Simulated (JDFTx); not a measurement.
System: Nd, space group Fm-3m (No. 225).

The given structure:
```cif
data_structure
_symmetry_space_group_name_H-M 'P 1'
_symmetry_Int_Tables_number 1
_cell_length_a 3.6839
_cell_length_b 3.6839
_cell_length_c 3.6839
_cell_angle_alpha 60.000
_cell_angle_beta 60.000
_cell_angle_gamma 60.000
_cell_volume 35.35
loop_
_atom_site_label
_atom_site_type_symbol
_atom_site_fract_x
_atom_site_fract_y
_atom_site_fract_z
_atom_site_occupancy
Nd1 Nd 0.00000 0.00000 0.00000 1
```

Method: plane-wave DFT, no spin polarisation; energies at scaled volumes of the given cell, shape and fractions fixed, counted from the fit's minimum, third-order Birch-Murnaghan fit (JDFTx 1.7.0 (patched build)). Level: PBE.

```json
{"setting": "k mesh", "value": "9×9×9"}
{"setting": "occupations", "value": "Fermi–Dirac"}
{"setting": "smearing width", "value": "0.05 eV"}
{"setting": "potentials", "value": "PseudoDojo SR PBE 0.4 3plus"}
{"setting": "wave cutoff", "value": "680.3 eV"}
{"setting": "density cutoff", "value": "2721 eV"}
```

Predict the energy against volume. The volume takes the values 33.23, 33.94, 34.64, 35.35, 36.06, 36.77, 37.47 Å³/atom.

A third-order Birch–Murnaghan fit gives V0 = 35.30 Å³/atom, B0 = 34.5 GPa and B′ = 3.3. The energy is 14.16 meV/atom at volume 33.23 Å³/atom and 13.25 meV/atom at 37.47 Å³/atom; the lowest computed point is at volume 35.35 Å³/atom (0.01 meV/atom), and no other minimum shows.

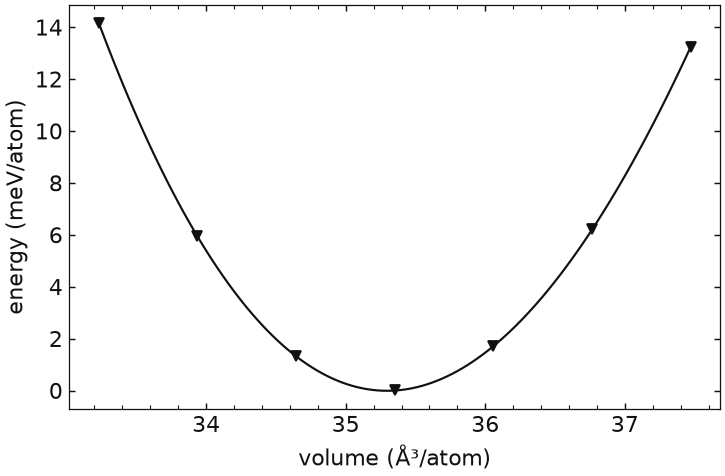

Limits of the calculation: f electrons in core; spin polarisation left out, magnetic elements.
